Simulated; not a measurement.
Run report: Hf3O7, geometry relaxation (part 4 of 4)

Hf3O7 (slab, 10 atoms in the cell); DFT PBEsol, scalar-relativistic, plane waves, PAW, spin-polarised; cutoff 420 eV, 8×8×1 k-mesh, Gaussian smearing of 0.05 eV, collinear spins. The structure derives from an entry of the Crystallography Open Database. The input holds or restrains some coordinates. It belongs to a series of runs on one base structure; here: O put at a hollow O-O site.

Geometry of the input (Å; fractional positions):
```
3.5666  0.0000  0.0000
0.0000  3.5666  0.0000
0.0000  0.0000  25.3049
O  0.5000  0.0000  0.3359
O  0.0000  0.5000  0.3359
Hf 0.5000  0.5000  0.3857
O  0.0000  0.5000  0.4356
O  0.5000  0.0000  0.4356
Hf 0.0000  0.0000  0.4783
O  0.5000  0.0000  0.5368
O  0.0000  0.5000  0.5368
Hf 0.5000  0.5000  0.5758
O  0.7500  0.7500  0.6572
```

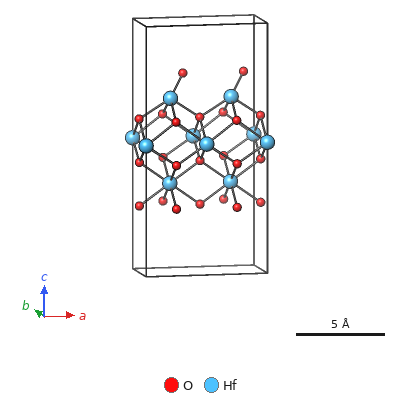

The geometry at step 5 of the log (ball-and-stick view of the 2 × 1 repeat of the cell, with the vacuum cut short, seen slightly off an axis).

### Output, continued
```
  k-point 2 ↑: bands = ["-61.7065", "-61.5812", "-61.1282", "-30.6687", "-30.5479", "-30.3938", "-30.3622", "-30.3195", "-30.2216", "-29.9134", "-29.8921", "-29.7696", "-18.8764", "-18.1504", "-17.7286", "-17.2917", "-17.0152", "-16.1912", "-15.7180", "-11.5934", "-11.5873", "-11.5807", "-11.5724", "-11.5641", "-11.5558", "-11.5500", "-11.5363", "-11.5084", "-11.4725", "-11.4535", "-11.4271", "-11.3822", "-11.3455", "-11.0299", "-11.0233", "-11.0093", "-11.0058", "-11.0000", "-10.9945", "-10.9439", "-6.1754", "-5.7469", "-5.5693", "-5.3910", "-5.0899", "-4.9709", "-4.0594", "-3.6753", "-3.5990", "-3.1245", "-2.9588", "-2.7145", "-2.3563", "-2.2333", "-1.9007", "-1.6458", "-1.3347", "-1.0601", "-1.0003", "-0.8629", "-0.8400", "3.5063", "3.7186", "3.9034", "4.1073", "4.4546", "4.7152", "4.9497", "5.7662", "6.2591", "6.6673", "7.1300", "7.3508", "7.9271"]
  k-point 20 ↓: bands = ["-61.6987", "-61.5745", "-61.1233", "-30.7233", "-30.6905", "-30.4839", "-30.4236", "-30.4142", "-30.3054", "-30.0278", "-30.0275", "-29.8302", "-17.8068", "-17.8062", "-17.5493", "-17.5479", "-16.3277", "-16.3276", "-15.6603", "-11.5857", "-11.5849", "-11.5776", "-11.5772", "-11.5722", "-11.5596", "-11.5556", "-11.5441", "-11.5282", "-11.4720", "-11.4660", "-11.4083", "-11.4039", "-11.3614", "-11.0269", "-11.0207", "-11.0152", "-11.0152", "-11.0122", "-10.9850", "-10.9849", "-7.0384", "-6.9876", "-5.6706", "-5.5296", "-4.0743", "-4.0413", "-3.8243", "-3.7236", "-3.1443", "-3.0835", "-2.4907", "-2.4069", "-2.0509", "-2.0495", "-1.7851", "-1.3057", "-1.3035", "-1.1788", "-1.0060", "-0.3554", "0.5522", "3.3111", "3.4846", "3.9166", "4.7850", "4.8572", "5.0513", "5.7242", "6.0888", "6.3167", "6.4344", "6.5105", "7.2061", "7.2459"]
--- Relaxed structure (9 steps of the walk, 9 accepted, 0 SCFs on fresh bases) ---
  F+E_penalty+E_count = -50728.00607977 eV   max|allowed force component| = 2.396e-2 eV/Å
  atoms:
    - { symbol: O, position: [0.5, 0.0, 0.33590354860000005] }
    - { symbol: O, position: [0.0, 0.5, 0.33590354860000005] }
    - { symbol: Hf, position: [0.5, 0.5, 0.38573490340000005] }
    - { symbol: O, position: [0.0, 0.5, 0.4355662581000001] }
    - { symbol: O, position: [0.5, 0.0, 0.4355662581000001] }
    - { symbol: Hf, position: [0.004381356289862264, 0.00438135628986226, 0.4842843515420454] }
    - { symbol: O, position: [0.49669417374222646, 0.009265723299263786, 0.5346832746571762] }
    - { symbol: O, position: [0.009265723299263786, 0.49669417374222646, 0.5346832746571762] }
    - { symbol: Hf, position: [0.5516227395267324, 0.5516227395267324, 0.5827516783118325] }
    - { symbol: O, position: [0.87681300545547, 0.87681300545547, 0.6209122788725842] }
--- Löwdin populations: 10 sites ---
  site symbol       q [e]    m [muB]
     0      O      6.3330     0.1276
     1      O      6.3330     0.1276
     2     Hf     24.5888    -0.0137
     3      O      6.6475     0.0160
     4      O      6.6475     0.0160
     5     Hf     24.5887    -0.0016
     6      O      6.6293     0.0029
     7      O      6.6293     0.0029
     8     Hf     24.5861    -0.0006
     9      O      6.6788     0.0053
  spilling = 0.002815 (of n_electrons = 120.000000)
```

### File populations.tsv
```
# site	symbol	l	j	q_up	q_dn
# orbitals = lowdin
# n_electrons = 120.000000
# spilling = 0.002815
0	O	0_2S	-	0.918711	0.916940
0	O	1_2P	-	2.311599	2.185721
1	O	0_2S	-	0.918711	0.916940
1	O	1_2P	-	2.311599	2.185721
2	Hf	0_5S	-	0.987220	0.987169
2	Hf	0_6S	-	0.219921	0.221724
2	Hf	1_5P	-	2.994361	2.994124
2	Hf	2_5D	-	1.087832	1.100750
2	Hf	3_4F	-	6.998222	6.997516
3	O	0_2S	-	0.845109	0.844728
3	O	1_2P	-	2.486684	2.471024
4	O	0_2S	-	0.845109	0.844728
4	O	1_2P	-	2.486684	2.471024
5	Hf	0_5S	-	0.983765	0.983770
5	Hf	0_6S	-	0.225967	0.226366
5	Hf	1_5P	-	2.993038	2.992988
5	Hf	2_5D	-	1.091776	1.093125
5	Hf	3_4F	-	6.998983	6.998923
6	O	0_2S	-	0.843990	0.843898
6	O	1_2P	-	2.472114	2.469335
7	O	0_2S	-	0.843990	0.843898
7	O	1_2P	-	2.472114	2.469335
8	Hf	0_5S	-	0.987899	0.987898
8	Hf	0_6S	-	0.216089	0.216188
8	Hf	1_5P	-	2.987539	2.987525
8	Hf	2_5D	-	1.103573	1.104123
8	Hf	3_4F	-	6.997662	6.997640
9	O	0_2S	-	0.896634	0.896579
9	O	1_2P	-	2.445401	2.440156
```

### Trajectory as extended XYZ (Å, eV, eV/Å), 9 frames, from step=1 to step=9
```
10
Lattice="3.5666 0.0000 0.0000 0.0000 3.5666 0.0000 0.0000 0.0000 25.3049" Properties=species:S:1:pos:R:3:forces:R:3 step=1 energy=-50725.37369
O     1.7833    0.0000    8.5000    0.0003   0.0001   1.7591
O     0.0000    1.7833    8.5000    0.0001   0.0003   1.7591
Hf    1.7833    1.7833    9.7610   -0.0009  -0.0009  -7.4784
O     0.0000    1.7833   11.0220    0.0033  -0.0147   1.9182
O     1.7833    0.0000   11.0220   -0.0147   0.0033   1.9182
Hf    0.0000    0.0000   12.1036    0.0166   0.0166   0.1803
O     1.7833    0.0000   13.5838   -0.1516  -0.3689  -0.1710
O     0.0000    1.7833   13.5838   -0.3689  -0.1516  -0.1710
Hf    1.7833    1.7833   14.5705    1.6320   1.6320   4.6974
O     2.6749    2.6749   16.6305   -1.1166  -1.1166  -4.4113
10
Lattice="3.5666 0.0000 0.0000 0.0000 3.5666 0.0000 0.0000 0.0000 25.3049" Properties=species:S:1:pos:R:3:forces:R:3 step=2 energy=-50726.76845
O     1.7833    0.0000    8.5000    0.0001   0.0002   1.4243
O     0.0000    1.7833    8.5000    0.0002   0.0001   1.4243
Hf    1.7833    1.7833    9.7610    0.0003   0.0003  -6.2462
O     0.0000    1.7833   11.0220   -0.0020  -0.0156   1.5434
O     1.7833    0.0000   11.0220   -0.0156  -0.0020   1.5434
Hf    0.0003    0.0003   12.1135    0.0352   0.0352   1.6323
O     1.7818    0.0098   13.6143   -0.0739  -0.4121  -0.1349
O     0.0098    1.7818   13.6143   -0.4121  -0.0739  -0.1349
Hf    1.8148    1.8148   14.6802    1.5354   1.5354   2.6343
O     2.6349    2.6349   16.4440   -1.0675  -1.0675  -3.6856
10
Lattice="3.5666 0.0000 0.0000 0.0000 3.5666 0.0000 0.0000 0.0000 25.3049" Properties=species:S:1:pos:R:3:forces:R:3 step=3 energy=-50727.48457
O     1.7833    0.0000    8.5000    0.0007  -0.0013   0.9172
O     0.0000    1.7833    8.5000   -0.0013   0.0007   0.9172
Hf    1.7833    1.7833    9.7610    0.0033   0.0033  -4.0868
O     0.0000    1.7833   11.0220   -0.0028  -0.0090   1.2606
O     1.7833    0.0000   11.0220   -0.0090  -0.0028   1.2606
Hf    0.0015    0.0015   12.1830    0.0302   0.0302   1.4021
O     1.7831    0.0102   13.6210   -0.0596  -0.1694  -0.2601
O     0.0102    1.7831   13.6210   -0.1694  -0.0596  -0.2601
Hf    1.8629    1.8629   14.7456   -0.2415  -0.2415  -1.1077
O     2.5845    2.5845   16.2625    0.4493   0.4493  -0.0431
10
Lattice="3.5666 0.0000 0.0000 0.0000 3.5666 0.0000 0.0000 0.0000 25.3049" Properties=species:S:1:pos:R:3:forces:R:3 step=4 energy=-50727.65108
O     1.7833    0.0000    8.5000    0.0012  -0.0016   0.7848
O     0.0000    1.7833    8.5000   -0.0016   0.0012   0.7848
Hf    1.7833    1.7833    9.7610    0.0009   0.0009  -3.4583
O     0.0000    1.7833   11.0220    0.0049  -0.0555   1.1655
O     1.7833    0.0000   11.0220   -0.0555   0.0049   1.1655
Hf   -0.0020   -0.0020   12.2222    0.0279   0.0279  -0.3942
O     1.7677   -0.0085   13.5629   -0.1289  -0.0255  -0.2378
O    -0.0085    1.7677   13.5629   -0.0255  -0.1289  -0.2378
Hf    1.8481    1.8481   14.6521   -0.0491  -0.0491   0.8872
O     2.6613    2.6613   16.1006    0.2255   0.2255  -0.4597
10
Lattice="3.5666 0.0000 0.0000 0.0000 3.5666 0.0000 0.0000 0.0000 25.3049" Properties=species:S:1:pos:R:3:forces:R:3 step=5 energy=-50727.78574
O     1.7833    0.0000    8.5000    0.0023  -0.0025   0.7306
O     0.0000    1.7833    8.5000   -0.0025   0.0023   0.7306
Hf    1.7833    1.7833    9.7610   -0.0027  -0.0027  -3.1657
O     0.0000    1.7833   11.0220    0.0144  -0.1130   0.8606
O     1.7833    0.0000   11.0220   -0.1130   0.0144   0.8606
Hf   -0.0070   -0.0070   12.2168    0.0256   0.0256   0.0049
O     1.7494   -0.0277   13.5443   -0.1694   0.0001  -0.1365
O    -0.0277    1.7494   13.5443    0.0001  -0.1694  -0.1365
Hf    1.8392    1.8392   14.6712   -0.0027  -0.0027   0.6766
O     2.7717    2.7717   15.9838    0.2481   0.2481  -0.4252
10
Lattice="3.5666 0.0000 0.0000 0.0000 3.5666 0.0000 0.0000 0.0000 25.3049" Properties=species:S:1:pos:R:3:forces:R:3 step=6 energy=-50727.91604
O     1.7833    0.0000    8.5000    0.0033  -0.0023   0.6550
O     0.0000    1.7833    8.5000   -0.0023   0.0033   0.6550
Hf    1.7833    1.7833    9.7610   -0.0074  -0.0074  -2.6335
O     0.0000    1.7833   11.0220    0.0165  -0.1847   0.7156
O     1.7833    0.0000   11.0220   -0.1847   0.0165   0.7156
Hf   -0.0141   -0.0141   12.2387    0.0095   0.0095   0.0667
O     1.7223   -0.0442   13.5456   -0.0674  -0.0409  -0.0608
O    -0.0442    1.7223   13.5456   -0.0409  -0.0674  -0.0608
Hf    1.8365    1.8365   14.7224    0.0717   0.0717   0.2781
O     2.8861    2.8861   15.8720    0.2017   0.2017  -0.3308
10
Lattice="3.5666 0.0000 0.0000 0.0000 3.5666 0.0000 0.0000 0.0000 25.3049" Properties=species:S:1:pos:R:3:forces:R:3 step=7 energy=-50727.97653
O     1.7833    0.0000    8.5000    0.0027  -0.0016   0.6297
O     0.0000    1.7833    8.5000   -0.0016   0.0027   0.6297
Hf    1.7833    1.7833    9.7610   -0.0036  -0.0036  -2.4566
O     0.0000    1.7833   11.0220   -0.0128  -0.0778   0.6149
O     1.7833    0.0000   11.0220   -0.0778  -0.0128   0.6149
Hf   -0.0102   -0.0102   12.2453    0.1184   0.1184   0.0366
O     1.7667    0.0118   13.5368   -0.1669  -0.0357  -0.1330
O     0.0118    1.7667   13.5368   -0.0357  -0.1669  -0.1330
Hf    1.9067    1.9067   14.7222   -0.0057  -0.0057   0.2717
O     3.0112    3.0112   15.7787    0.1831   0.1831  -0.0748
10
Lattice="3.5666 0.0000 0.0000 0.0000 3.5666 0.0000 0.0000 0.0000 25.3049" Properties=species:S:1:pos:R:3:forces:R:3 step=8 energy=-50728.00363
O     1.7833    0.0000    8.5000    0.0012  -0.0032   0.5914
O     0.0000    1.7833    8.5000   -0.0032   0.0012   0.5914
Hf    1.7833    1.7833    9.7610    0.0084   0.0084  -2.1191
O     0.0000    1.7833   11.0220   -0.0132  -0.0322   0.4538
O     1.7833    0.0000   11.0220   -0.0322  -0.0132   0.4538
Hf    0.0064    0.0064   12.2593    0.0345   0.0345  -0.0906
O     1.7658    0.0298   13.5245    0.0524  -0.0041   0.0899
O     0.0298    1.7658   13.5245   -0.0041   0.0524   0.0899
Hf    1.9744    1.9744   14.7514   -0.0561  -0.0561  -0.1208
O     3.1402    3.1402   15.6969    0.0124   0.0124   0.0604
10
Lattice="3.5666 0.0000 0.0000 0.0000 3.5666 0.0000 0.0000 0.0000 25.3049" Properties=species:S:1:pos:R:3:forces:R:3 step=9 energy=-50728.00608
O     1.7833    0.0000    8.5000    0.0019  -0.0027   0.5947
O     0.0000    1.7833    8.5000   -0.0027   0.0019   0.5947
Hf    1.7833    1.7833    9.7610    0.0112   0.0112  -2.2132
O     0.0000    1.7833   11.0220   -0.0083   0.0009   0.5120
O     1.7833    0.0000   11.0220    0.0009  -0.0083   0.5120
Hf    0.0156    0.0156   12.2548   -0.0106  -0.0106   0.0013
O     1.7715    0.0330   13.5301    0.0110   0.0142  -0.0030
O     0.0330    1.7715   13.5301    0.0142   0.0110  -0.0030
Hf    1.9674    1.9674   14.7465   -0.0033  -0.0033   0.0240
O     3.1272    3.1272   15.7121   -0.0142  -0.0142  -0.0195
```

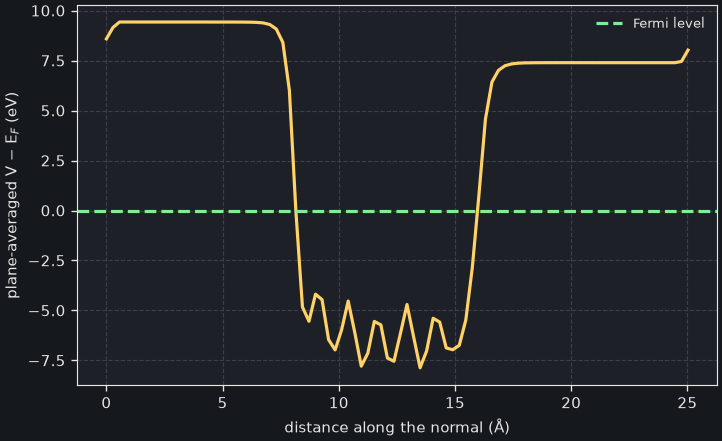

Plane average of the electrostatic potential energy of an electron across the cell, from the Fermi level. The vacuum level lies 7.40 eV above the Fermi level on the upper side and 9.43 eV on the lower.

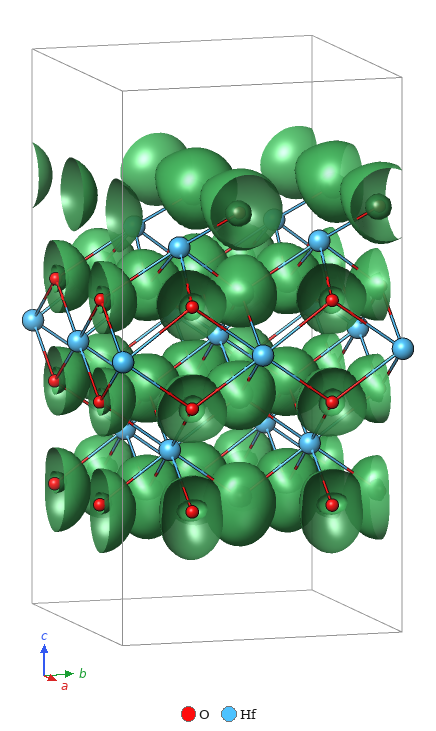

Isosurface of the ELF at 0.65 (green), seen slightly off an axis. Core shells and regions of very low density are left out. Sticks mark near contacts. Profiles from the grid: Hf–O (1.90 Å): the ELF peaks at about 0.80 in the valence shell of O, 0.5 Å from its nucleus, and drops to about 0.25 between the two atoms (no shared pair; the contact is polar). Hf–O (2.05 Å): the ELF peaks at about 0.85 in the valence shell of O, 0.6 Å from its nucleus, and drops to about 0.20 between the two atoms; no shared pair; the contact is polar. The fields are those of the smooth PAW valence density.

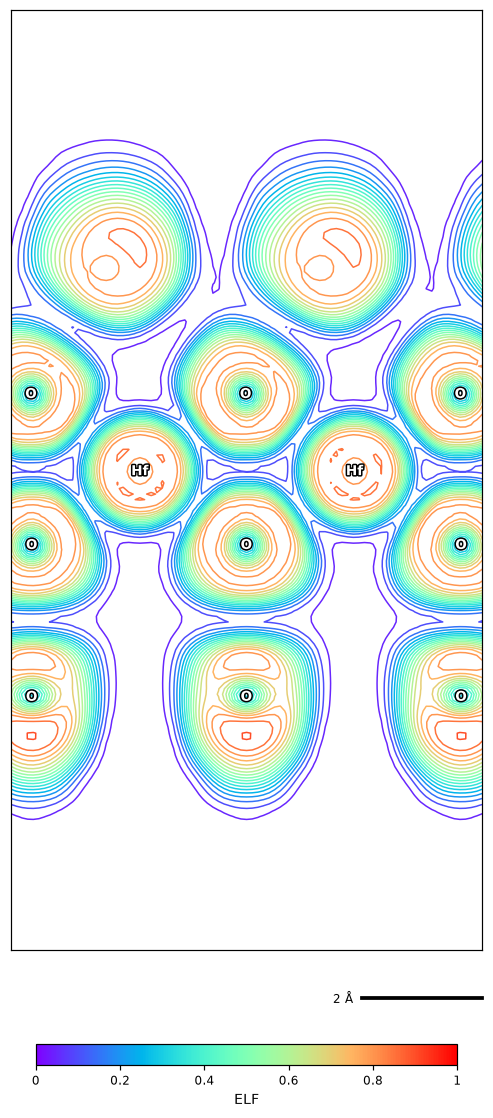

Electron localisation function on the (010) plane of the calculation cell, a cut from vacuum to vacuum. The section cuts through O and Hf sites. Hf–O (2.18 Å): the ELF peaks at about 0.85 in the valence shell of O, 0.6 Å from its nucleus, and drops to about 0.15 between the two atoms (a polar contact without a shared pair, in a metal). The strong features right at Hf lie inside the PAW spheres (semicore, d or f shells) and say nothing about bonding.

### Results in brief

- outcome: converged under the restraints of the input
- electrons treated: 120
- free energy: −50728.0061 eV
- work function, top face: 7.40 eV
- work function, bottom face: 9.43 eV
- Fermi energy: −0.716 eV
- gap on the k-point mesh: none (metallic)
- net moment of the cell: 0.28 μB
- integrated absolute moment: 0.30 μB
- final volume: 321.89 Å³
- work function (upper face): 7.40 eV
- largest force (length of the vector) at the end, held atoms and coordinates included: 2.213 eV/Å
- wall time: 37 min (CPU time 73 min)
- peak memory: 2.2 GiB

### Remarks

The electronic state found may not be the lowest one. Notes on the run: a screening estimate came out negative during mixing; the exchange-correlation potential is rough where the density is thin. Spin–orbit coupling is left out, which matters for Hf.

Hardware: 2 threads of Arm Neoverse V2. The host was shared, and the program was a development build.
